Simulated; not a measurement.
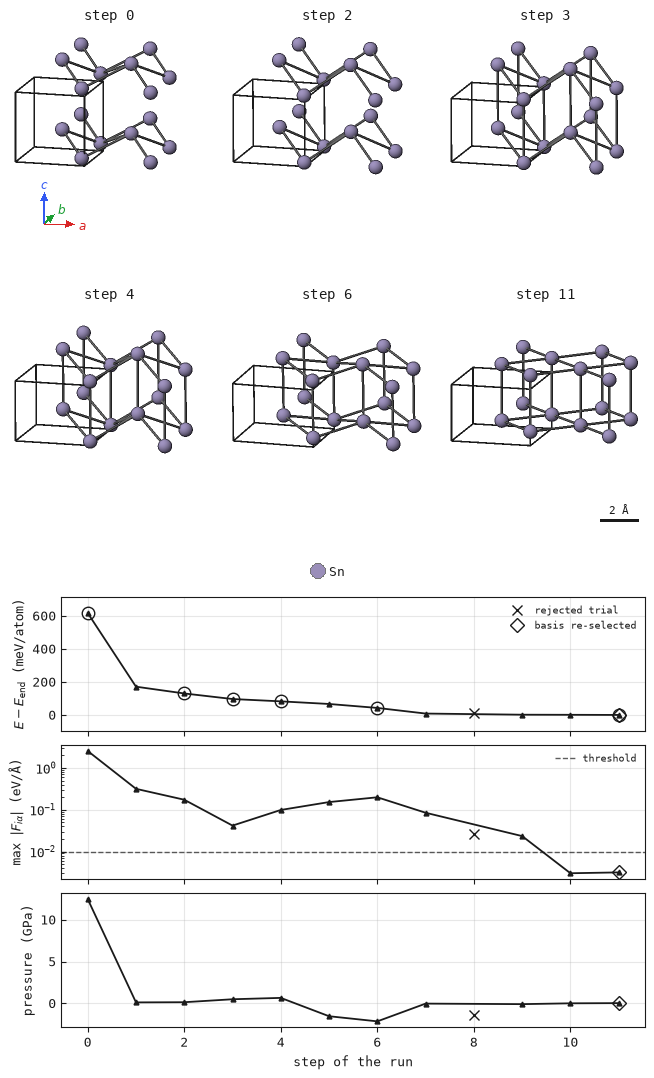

Frames of a relaxation of a crystal of Sn (set up in P-1), marked on the history of the run. Style: ball-and-stick. Shown: the cell of the calculation, repeated 2 × 2 × 2 with one cell outlined, slightly off an axis.

Case: all atoms moved at random, sigma 0.25 Å for each component; relaxed back.

All numbers below come from DFT r2SCAN, scalar-relativistic, plane waves, PAW.

The input:
```yaml
crystal:
  lattice:
    - [0.0, -3.7825715973, 0.0]
    - [-3.7825715973, 0.0, 0.0]
    - [0.0, 0.0, -3.7825715973]
  atoms:
    - { symbol: Sn, position: [0.5508634387, 0.4636761494, 0.3996345246] }
    - { symbol: Sn, position: [-0.0508634387, 0.0363238506, 0.1003654754] }
basis:
  ecutwfc: 500
kpoints:
  mp_grid: { grid: [10, 10, 10] }
hamiltonian:
  xc: r2scan
scf:
  occupations: { method: gaussian, width: 0.15 }
output:
  forces: true
  stress: true
  eigenvalues: true
relax:
  adjacent_minimum: "off"
  f_tol: 0.01
  max_steps: 80
  cell: { stress_tol: 0.1 }
```

Run as
```bash
dft run input.yaml --threads 2 --pin off --max-ram 5120MiB --backend cpu --events-out ev --progress --plain --runs-dir out
```

Q: What happens along the run?

A: Over 9 accepted moves (11 points after the start) the energy falls by 617 meV per atom. Largest force component: 2.6 eV/Å at the start, 0.0032 eV/Å at the end. Pressure: 12.47 GPa at the start and 0.02 GPa at the end. The line search rejected the trial step at point 8 of the run, counted from 0. The SCF was repeated once at an unchanged geometry on a basis and grid sized afresh for the cell, which shifted the energy by 0.8 meV per atom at most. The largest moves relative to the cell, 0.53 Å, are those of Sn1 and Sn2. Sn1 goes roughly along [−1 1 −3]. The volume changes by +5.3 %, with a 3.783 → 4.328 Å (+14.4 %), b 3.783 → 4.304 Å (+13.8 %), c 3.783 → 3.059 Å (−19.1 %). Among the contacts that change: Sn1–Sn1 3.783 → 3.059 Å, Sn1–Sn2 2.483 → 3.053 Å, Sn1–Sn2 (another image) 3.340 → 3.054 Å, Sn1–Sn2 (another image) 2.871 → 3.050 Å. Among the angles between lasting bonds that change: Sn2–Sn1–Sn2 130.8° → 179.6°, Sn2–Sn1–Sn2 132.9° → 179.6°, Sn2–Sn1–Sn2 72.9° → 89.7°. Within 0.06 Å the space group is P-1 at the start and Pm-3m at the end; at a tighter tolerance it can be lower. Energy changes below include the shifts from bases selected anew. From step 0 to 2: Sn atoms move most (0.24 Å), volume +3.4 %, energy −487 meV per atom. From step 2 to 3: Sn atoms move most (0.04 Å), volume −2.1 %, energy −33.7 meV per atom. From step 3 to 4: Sn atoms move most (0.05 Å), volume +0.1 %, energy −14.1 meV per atom. From step 4 to 6: Sn atoms move most (0.28 Å), volume +8.6 %, energy −39.8 meV per atom. From step 6 to 11: Sn atoms move most (0.27 Å), volume −4.3 %, energy −42.5 meV per atom.

| step | E − E(0), meV/atom | largest force component, eV/Å | pressure, GPa | volume, Å³/atom | note |
| --- | --- | --- | --- | --- | --- |
| 0 | 0.00 | 2.5521 | 12.47 | 27.060 |  |
| 1 | -445.69 | 0.3170 | 0.11 | 28.528 |  |
| 2 | -486.69 | 0.1737 | 0.13 | 27.968 |  |
| 3 | -520.41 | 0.0417 | 0.48 | 27.394 |  |
| 4 | -534.46 | 0.0988 | 0.65 | 27.422 |  |
| 5 | -550.37 | 0.1527 | -1.55 | 29.134 |  |
| 6 | -574.28 | 0.1987 | -2.16 | 29.775 |  |
| 7 | -608.35 | 0.0847 | -0.04 | 28.516 |  |
| 8 | -607.76 | 0.0270 | -1.45 | 29.366 | rejected |
| 9 | -615.31 | 0.0234 | -0.10 | 28.544 |  |
| 10 | -615.92 | 0.0030 | 0.00 | 28.493 |  |
| 11 | -616.76 | 0.0032 | 0.02 | 28.493 | same geometry, new basis |

Time and hardware: the r2SCAN cell relaxation behind this (2 atoms in its input) took 5.8 min of wall time on 2 threads of Arm Neoverse V2, with a peak memory of 0.91 GiB. The host was shared, so the time is rough. The program was a development build.
